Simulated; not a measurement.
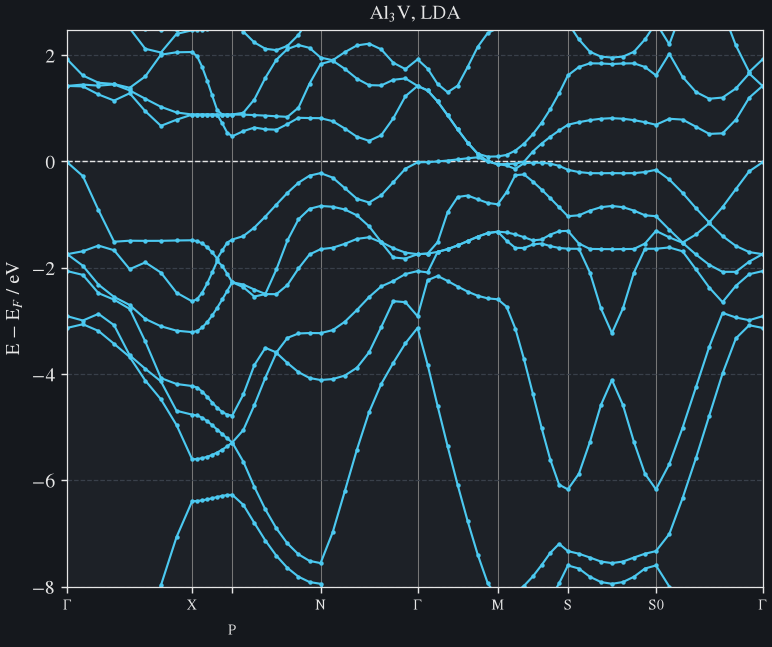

Band structure. Energies are counted from the Fermi level. The path runs straight from each named point to the next.

Structure: Al₃V, space group I4/mmm (No. 139), 4 atoms in the cell; a = 4.90 Å, b = 4.90 Å, c = 4.90 Å, α = 135.07°, β = 135.07°, γ = 65.42°.

DFT, LDA, all-electron LAPW, scalar-relativistic, no spin polarisation, 15×15×15 k mesh, Fermi-Dirac smearing of 0.05 eV.

### Does this material conduct, going by its bands?

A metal: bands cross the Fermi level along this path.

### By band count a gap could open at this filling. What closes it?

The last band that the electron count would fill rises to 0.08 eV above the Fermi level between Γ and M, leaving holes there, and the next band dips to 0.05 eV below it at M, holding electrons: an overlap of 0.13 eV, small enough to call it a semimetal.

### Which levels at X lie nearest to the Fermi level?

At X the nearest levels lie 1.48 eV below and 0.88 eV above the Fermi level.

The run has no spin polarisation, so a magnetic state may lie lower.

Time and hardware: the run behind this (4 atoms in its input) took 2.2 min of wall time on one thread (processor not recorded). Command: `dft run input.yaml --threads 1 --pin off --max-ram 4096MiB --backend cpu --events-out ev --progress --plain --runs-dir out`. The program was a development build.
